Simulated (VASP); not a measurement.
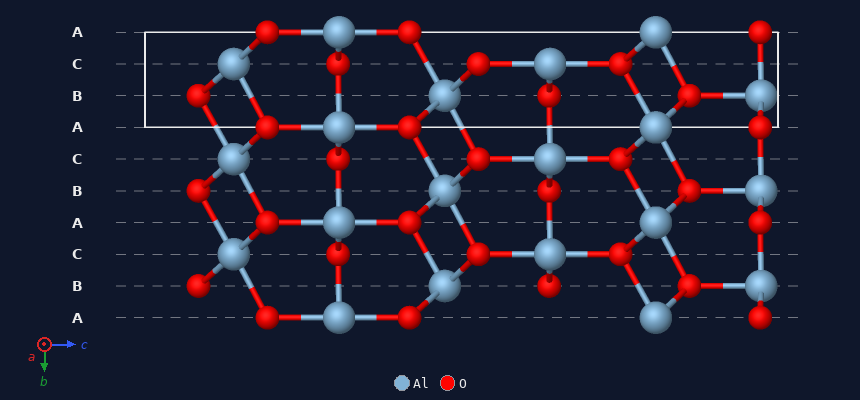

Projection along an edge of the hexagonal mesh, stacking direction c to the right. The dashed lines mark the three columns A (0, 0), B (1/3, 2/3) and C (2/3, 1/3). The sequence starts with the first layer at or above the cell's origin.

Al2O3 (space group R3m, No. 160): a cell listed in the Materials Project, as set up for an electronic-structure calculation.

**List the layers of one repeat.**

O(B) – Al(C) – O(A) – Al(A)+O(C) – O(A) – Al(B) – O(C) – O(B)+Al(C) – O(C) – Al(A) – O(B) – O(A)+Al(B) (twelve layers in 17.30 Å).

Time and hardware: the PBE single point behind this (5 atoms in its input) took 8 min of wall time on one MPI rank of Intel Xeon Platinum 8175M (Skylake/Cascade Lake). The host was shared with other jobs, which can slow a run.
